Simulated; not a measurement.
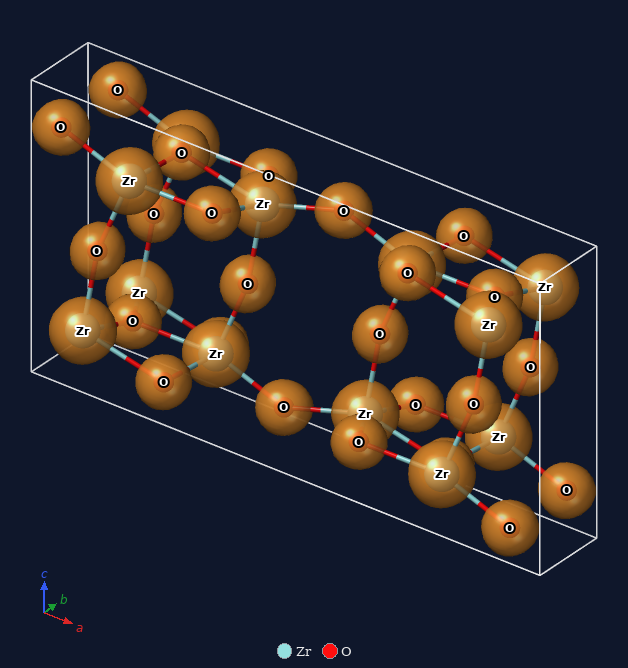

*ZrO2. Isosurface of the valence electron density at 1.5 e/Å³ (orange), seen slightly off an axis. Sticks mark near contacts.*

Space group C2/m; a cell that goes back to a database of computed crystals (as listed there, or changed since), not necessarily the ambient phase.

Method: Kohn-Sham DFT of a periodic cell, r2SCAN, built-in PAW.

Which contacts does the surface bridge?

Answer. At this value the density breaks into separate islands; it holds about 60 % of the electrons treated as valence (semicore included). It bridges none of the near contacts. It is pinched off along the sampled Zr–O (1.93 Å), Zr–O (1.99 Å), Zr–O (2.03 Å) and Zr–O (2.07 Å) contacts. On the grid the lowest density along these lines, outside the cores, is 0.99 e/Å³ (Zr–O, 1.93 Å), 0.85 e/Å³ (Zr–O, 1.99 Å), 0.77 e/Å³ (Zr–O, 2.03 Å) and 0.69 e/Å³ (Zr–O, 2.07 Å).

Does the calculation make it a metal, or give it a gap?

Answer. It is gapped, with a Kohn–Sham gap of 5.0 eV at the computed k-points (the band edges may lie off the mesh, which would make the gap smaller).

Timing: a run of the r2SCAN band structure behind this (12 atoms in its input) took 39 s on 4 threads of Arm Neoverse V2, with a peak memory of 1.7 GiB. The command was `dft run input.yaml --threads 4 --pin off --max-ram 11264MiB --backend cpu --events-out ev --progress --plain --runs-dir out`. The host was shared, and the program was a development build.
